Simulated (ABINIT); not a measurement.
Run report: SnSe, optical-spectrum calculation (part 1 of 2)

The run: optical-spectrum calculation of SnSe (Fm-3m, 2 atoms in the cell). Method and program: Kohn-Sham DFT of a periodic cell, LDA, HGH LDA, no spin polarisation (ABINIT 10.8.3).

The structure derives from an entry of the Crystallography Open Database.

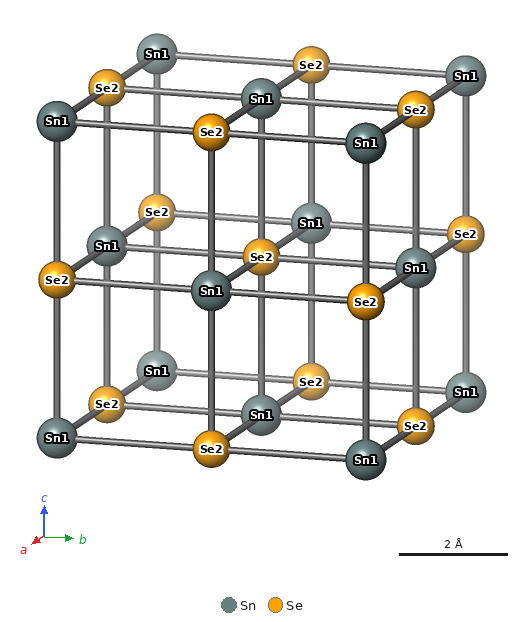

Figure 1. The structure as given in the input (ball-and-stick view of the cell 4 times as large as that of the calculation, set on its symmetry axes, seen slightly off an axis; atoms are numbered from 1 in the order of the input). An atom can appear more than once, as a periodic image.

### Input file
```
ndtset 3

pp_dirpath "./"
pseudos "Sn.hgh, Se.hgh"

acell 8.044153707 8.044153707 8.044153707
rprim
     0.0000000000     0.7071067812     0.7071067812
     0.7071067812     0.0000000000     0.7071067812
     0.7071067812     0.7071067812     0.0000000000
ntypat 2
znucl 50 34
natom 2
typat 1 2
xred
            0.0            0.0            0.0
            1/2            1/2            1/2

ecut 22.0

ngkpt 6 6 6
nshiftk 4
shiftk
     0.5000000000     0.5000000000     0.5000000000
     0.5000000000     0.0000000000     0.0000000000
     0.0000000000     0.5000000000     0.0000000000
     0.0000000000     0.0000000000     0.5000000000
istwfk *1

ixc 7

occopt 1

nstep 80
diemac 6.0

iomode 3
prteig 0
prtebands 0

nband1 5
tolvrs1 1.0e-12
prtden1 1
prtwf1 0
kptopt1 1

iscf2 -2
getden2 1
nband2 21
nbdbuf2 4
tolwfr2 1.0e-12
nstep2 120
prtden2 0
kptopt2 1

optdriver3 8
wfk_task3 "wfk_optics_fullbz"
getwfk3 2
nband3 17
kptopt3 1
prtevk3 1
inclvkb3 2
```

### File optic.abi
```
&FILES
 ddkfile_1 = 'runo_DS3_1_EVK.nc',
 ddkfile_2 = 'runo_DS3_2_EVK.nc',
 ddkfile_3 = 'runo_DS3_3_EVK.nc',
 wfkfile = 'runo_DS3_WFK.nc'
/
&PARAMETERS
 broadening = 0.003675,
 domega = 0.002,
 maxomega = 0.8,
 scissor = 0.000000,
 tolerance = 0.002
/
&COMPUTATIONS
 num_lin_comp = 1,
 lin_comp = 11,
 num_nonlin_comp = 0
/
```

Launch command:
```bash
abinit run.abi > log 2>&1
optic optic.abi > optic.log 2>&1
```

### The program's output
```
.Version 10.8.3 of ABINIT
 DATASET    1 : space group Fm -3 m (#225); Bravais cF (face-center cubic)
================================================================================
 Values of the parameters that define the memory need for DATASET  1.
     intxc =       0    ionmov =       0      iscf =       7    lmnmax =       6
     lnmax =       6     mgfft =      36  mpssoang =       3    mqgrid =    3001
     natom =       2  nloc_mem =       1    nspden =       1   nspinor =       1
    nsppol =       1      nsym =      48    n1xccc =       0    ntypat =       2
    occopt =       1   xclevel =       1
       mpw =        1832          nfft =       46656          nkpt =          28
================================================================================
================================================================================

 DATASET    2 : space group Fm -3 m (#225); Bravais cF (face-center cubic)
================================================================================
 Values of the parameters that define the memory need for DATASET  2.
     intxc =       0    ionmov =       0      iscf =      -2    lmnmax =       6
     lnmax =       6     mgfft =      36  mpssoang =       3    mqgrid =    3001
     natom =       2  nloc_mem =       1    nspden =       1   nspinor =       1
    nsppol =       1      nsym =      48    n1xccc =       0    ntypat =       2
    occopt =       1   xclevel =       1
       mpw =        1832          nfft =       46656          nkpt =          28
================================================================================
================================================================================

 DATASET    3 : space group Fm -3 m (#225); Bravais cF (face-center cubic)
================================================================================
 Values of the parameters that define the memory need for DATASET  3.
     intxc =       0    ionmov =       0      iscf =       7    lmnmax =       6
     lnmax =       6     mgfft =      36  mpssoang =       3    mqgrid =    3001
     natom =       2  nloc_mem =       1    nspden =       1   nspinor =       1
    nsppol =       1      nsym =      48    n1xccc =       0    ntypat =       2
    occopt =       1   xclevel =       1
       mpw =        1832          nfft =       46656          nkpt =          28
================================================================================
================================================================================

--------------------------------------------------------------------------------
------------- Echo of variables that govern the present computation ------------
--------------------------------------------------------------------------------
 -outvars: echo values of preprocessed input variables --------
            acell      8.0441537070E+00  8.0441537070E+00  8.0441537070E+00 Bohr
              amu      1.18710000E+02  7.89600000E+01
           diemac      6.00000000E+00
             ecut      2.20000000E+01 Hartree
           getden1          0
           getden2          1
           getden3          0
           getwfk1          0
           getwfk2          0
           getwfk3          2
             iscf1          7
             iscf2         -2
             iscf3          7
              ixc           7
           jdtset        1    2    3
         kptrlatt        6   -6    6     -6    6    6     -6   -6    6
          kptrlen      6.82569076E+01
            natom           2
            nband1          5
            nband2         21
            nband3         17
           nbdbuf1          0
           nbdbuf2          4
           nbdbuf3          0
           ndtset           3
            ngfft          36      36      36
             nkpt          28
            nstep1         80
            nstep2        120
            nstep3         80
             nsym          48
           ntypat           2
        optdriver1          0
        optdriver2          0
        optdriver3          8
           prtden1          1
           prtden2          0
           prtden3          1
        prtebands           0
           prteig           0
           prtevk1          0
           prtevk2          0
           prtevk3          1
            prtwf1          0
            prtwf2          1
            prtwf3          1
            rprim      0.0000000000E+00  7.0710678120E-01  7.0710678120E-01
                       7.0710678120E-01  0.0000000000E+00  7.0710678120E-01
                       7.0710678120E-01  7.0710678120E-01  0.0000000000E+00
           shiftk      5.00000000E-01  5.00000000E-01  5.00000000E-01
          spgroup         225
           tolvrs1     1.00000000E-12
           tolvrs2     0.00000000E+00
           tolvrs3     0.00000000E+00
           tolwfr1     0.00000000E+00
           tolwfr2     1.00000000E-12
           tolwfr3     0.00000000E+00
            typat      1  2
         wfk_task1          0
         wfk_task2          0
         wfk_task3          7
           xangst      0.0000000000E+00  0.0000000000E+00  0.0000000000E+00
                       3.0099999980E+00  3.0099999980E+00  3.0099999980E+00
            xcart      0.0000000000E+00  0.0000000000E+00  0.0000000000E+00
                       5.6880756352E+00  5.6880756352E+00  5.6880756352E+00
             xred      0.0000000000E+00  0.0000000000E+00  0.0000000000E+00
                       5.0000000000E-01  5.0000000000E-01  5.0000000000E-01
            znucl       50.00000   34.00000

================================================================================

 chkinp: Checking input parameters for consistency, jdtset=   1.

 chkinp: Checking input parameters for consistency, jdtset=   2.

 chkinp: Checking input parameters for consistency, jdtset=   3.

================================================================================
== DATASET  1 ==================================================================

--- !DatasetInfo
iteration_state: {dtset: 1, }
dimensions: {natom: 2, nkpt: 28, mband: 5, nsppol: 1, nspinor: 1, nspden: 1, mpw: 1832, }
cutoff_energies: {ecut:  22.0, pawecutdg:  -1.0, }
electrons: {nelect:   1.00000000E+01, charge:   0.00000000E+00, occopt:   1.00000000E+00, tsmear:   1.00000000E-02, }
meta: {optdriver: 0, ionmov: 0, optcell: 0, iscf: 7, paral_kgb: 0, }
...

 Exchange-correlation functional for the present dataset will be:
  LDA: Perdew-Wang 92 LSD fit to Ceperley-Alder data - ixc=7
  J.P.Perdew and Y.Wang, PRB 45, 13244 (1992)

 Real(R)+Recip(G) space primitive vectors, cartesian coordinates (Bohr,Bohr^-1):
 R(1)=  0.0000000  5.6880756  5.6880756  G(1)= -0.0879032  0.0879032  0.0879032
 R(2)=  5.6880756  0.0000000  5.6880756  G(2)=  0.0879032 -0.0879032  0.0879032
 R(3)=  5.6880756  5.6880756  0.0000000  G(3)=  0.0879032  0.0879032 -0.0879032
 Unit cell volume ucvol=  3.6806632E+02 bohr^3
 Angles (23,13,12)=  6.00000000E+01  6.00000000E+01  6.00000000E+01 degrees

 getcut: wavevector=  0.0000  0.0000  0.0000  ngfft=  36  36  36
         ecut(hartree)=     22.000   => boxcut(ratio)=   2.11956

--- Pseudopotential description ------------------------------------------------
- pspini: atom type   1  psp file is ./Sn.hgh
  50.00000   4.00000     10605                znucl, zion, pspdat
    3    1    2    0      2001   0.00000      pspcod,pspxc,lmax,lloc,mmax,r2well

 pspatm : COMMENT -
  the projectors are not normalized,
  so that the KB energies are not consistent with
  definition in PRB44, 8503 (1991).
  However, this does not influence the results obtained hereafter.

- pspini: atom type   2  psp file is ./Se.hgh
  34.00000   6.00000     10605                znucl, zion, pspdat
    3    1    2    0      2001   0.00000      pspcod,pspxc,lmax,lloc,mmax,r2well

 pspatm : COMMENT -
  the projectors are not normalized,
  so that the KB energies are not consistent with
  definition in PRB44, 8503 (1991).
  However, this does not influence the results obtained hereafter.

   3.50861101E+02                                ecore*ucvol(ha*bohr**3)
--------------------------------------------------------------------------------

================================================================================

--- !BeginCycle
iteration_state: {dtset: 1, }
solver: {iscf: 7, nstep: 80, nline: 4, wfoptalg: 0, }
tolerances: {tolvrs: 1.00E-12, }
...

     iter   Etot(hartree)      deltaE(h)  residm     vres2
 ETOT  1  -13.069159186737    -1.307E+01 3.925E-02 6.747E+01
 ETOT  2  -13.092940098153    -2.378E-02 8.081E-04 8.476E+00
 ETOT  3  -13.094949497460    -2.009E-03 2.525E-04 5.776E-01
 ETOT  4  -13.095093785960    -1.443E-04 2.553E-05 4.586E-03
 ETOT  5  -13.095096916088    -3.130E-06 6.327E-06 1.608E-04
 ETOT  6  -13.095097344716    -4.286E-07 8.944E-07 5.721E-06
 ETOT  7  -13.095097416323    -7.161E-08 2.276E-07 1.197E-08
 ETOT  8  -13.095097429373    -1.305E-08 3.312E-08 4.974E-08
 ETOT  9  -13.095097431851    -2.478E-09 8.489E-09 1.524E-09
 ETOT 10  -13.095097432322    -4.712E-10 1.227E-09 1.586E-10
 ETOT 11  -13.095097432413    -9.091E-11 3.183E-10 1.908E-10
 ETOT 12  -13.095097432431    -1.754E-11 4.571E-11 3.977E-13

 At SCF step   12       vres2   =  3.98E-13 < tolvrs=  1.00E-12 =>converged.
```

Time and hardware: the ABINIT run behind this (2 atoms in its input) took 47 s (wall time) on one thread of Arm Neoverse V2. The host was shared with other jobs, which can slow a run.
